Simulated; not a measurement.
System: zincblende CdS, space group F-43m (No. 216), 2 atoms in the primitive cell, relaxed with r2SCAN.

```cif
data_structure
_symmetry_space_group_name_H-M 'P 1'
_symmetry_Int_Tables_number 1
_cell_length_a 4.1567
_cell_length_b 4.1567
_cell_length_c 4.1567
_cell_angle_alpha 60.000
_cell_angle_beta 60.000
_cell_angle_gamma 60.000
_cell_volume 50.78
loop_
_atom_site_label
_atom_site_type_symbol
_atom_site_fract_x
_atom_site_fract_y
_atom_site_fract_z
_atom_site_occupancy
Cd1 Cd 0.00000 0.00000 0.00000 1
S1 S 0.25000 0.25000 0.25000 1
```

Method: PBE, built-in PAW set, no spin polarisation, no spin-orbit coupling, 8×8×8 k mesh, 420 eV cutoff, Fermi-Dirac smearing of 0.02 eV.

What does the calculation give for the electronic structure? The path is Γ–X–U|K–Γ–L–W–X.

The bands leave a gap. The gap along this path is 1.10 eV and direct: both edges lie at Γ. Three bands meet at the valence-band top at Γ: it is triply degenerate (spin aside). The top valence band spans 2.1 eV and the lowest conduction band 4.2 eV. The direct gaps are 5.39 eV at X, 7.43 eV at W and 1.10 eV at Γ.

LDA, GGA and most meta-GGA functionals understate gaps. The usual form of CdS is wurtzite, though both occur.

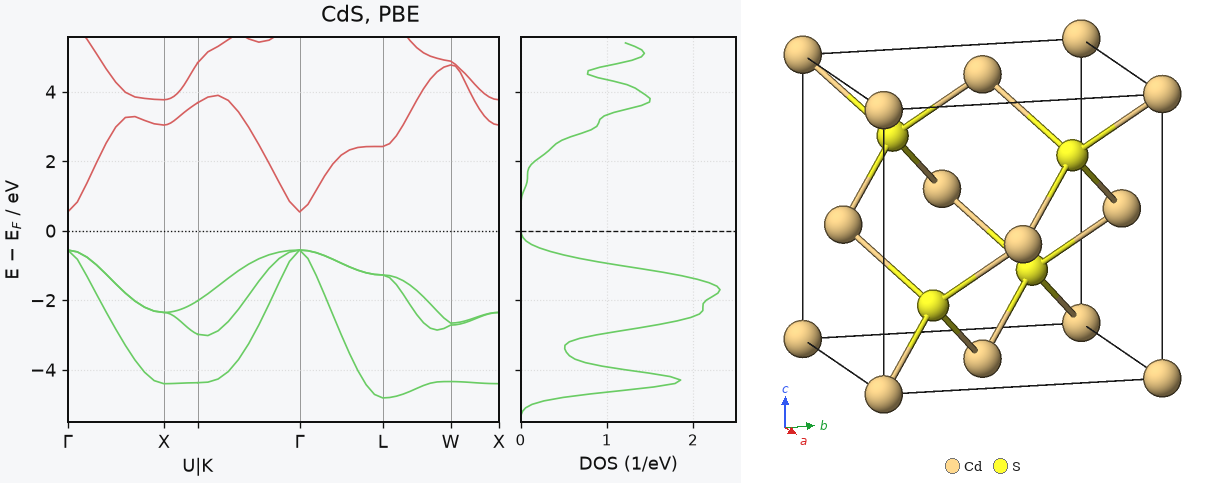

Band structure and density of states, beside the structure. Energies are counted from the Fermi level. The DOS curve is built from the levels of the k mesh with Gaussians 0.55 eV wide, which also blur the band edges; ripples of that width can come from the mesh.

Cost: the PBE band structure behind this (2 atoms in its input) took 1.4 s of wall time on 2 threads of AMD EPYC 7R13 (Zen 3), with a peak memory of 0.54 GiB. The command was `dft run input.yaml --threads 2 --pin off --max-ram 20275MiB --backend cpu --events-out ev --progress --plain --runs-dir out`. The host was shared, and the program was a development build.
